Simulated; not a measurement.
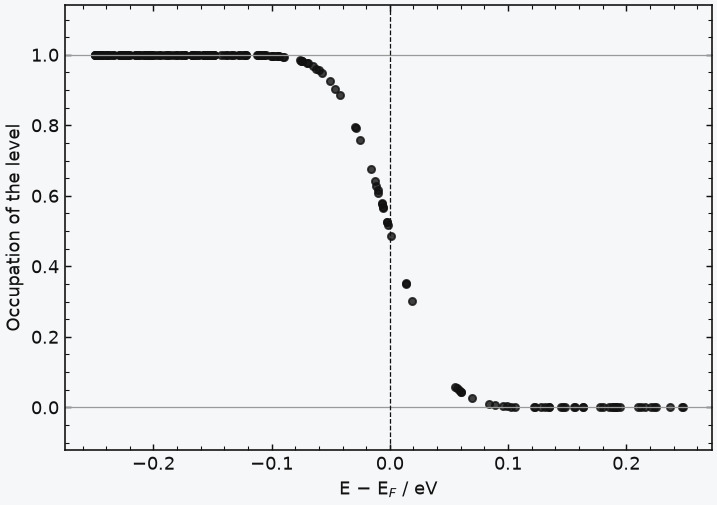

Occupations of the one-electron levels of the k mesh against their energy, from a run on EuFe$_{2}$As$_{2}$, space group I4/mmm, 5 atoms in the cell, with the program.

### Which smearing scheme was used (Fermi-Dirac, Gaussian, Methfessel-Paxton or cold), and about what width?

Gaussian smearing with a width of 0.05 eV. The occupations stay between 0 and 1 and die off fast, as an error function; the slope at the Fermi level is 1/(√π × width).

The run behind this (5 atoms in its input) needed 53 s on 4 threads of Intel Xeon 6975P-C (Granite Rapids), with a peak memory of 1.7 GiB. The host was shared, so the time is rough. The program was a development build.
